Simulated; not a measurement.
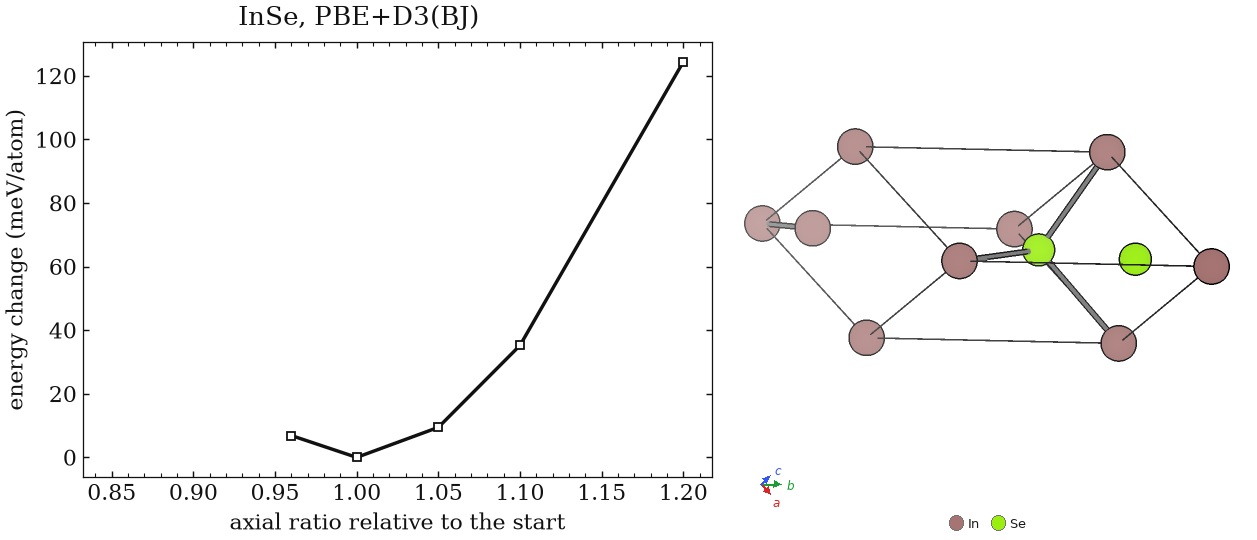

The figure shows the energy change against relative axial ratio for InSe, space group R3m (No. 160). The cell is drawn beside the plot.

The given structure:
```
CELL_PARAMETERS angstrom
2.01820 1.16521 8.30333
-2.01820 1.16521 8.30333
0.00000 -2.33041 8.30333
ATOMIC_POSITIONS crystal
In 0.00005 0.00005 0.00005
In 0.11218 0.11218 0.11218
Se 0.61514 0.61514 0.61514
Se 0.83034 0.83034 0.83034
```

Computed with an electronic-structure code: deformation of a crystal at fixed volume, lengths along the axis scaled against those across it, fractional coordinates fixed, by plane-wave density functional theory with PAW datasets, free energies less that of the undisturbed cell; scalar-relativistic. Level: PBE with D3(BJ), no spin polarisation.

wave cutoff 420 eV; k mesh 12×12×12; occupations Gaussian; smearing width 0.03 eV; k shift (0, 0, 0) (mesh steps); start relaxed; path axial; axis direction (0, 0, 1) (Cartesian unit vector).

The points at relative axial ratio 0.85 and 0.92 are left out of the plot. What values does the calculation give there?

```csv
axial ratio relative to the start,energy change (meV/atom)
0.85,118
0.92,29
```

Keep in mind: the atomic fractions, and in a volume scan the shape, are frozen while scaling, which makes layered, chain and framework solids too stiff.

Run times: 7 of the runs behind this (PBE+D3(BJ) single point; inputs of 4 atoms) needed 54 to 86 s of wall time each (median 57 s), on one thread of Intel Xeon Platinum 8175M (Skylake/Cascade Lake). Launch command: `dft run input.yaml --threads 1 --pin off --max-ram 2560MiB --backend cpu --events-out ev --progress --plain --runs-dir out`. The hosts were shared with other jobs. The program was a development build.
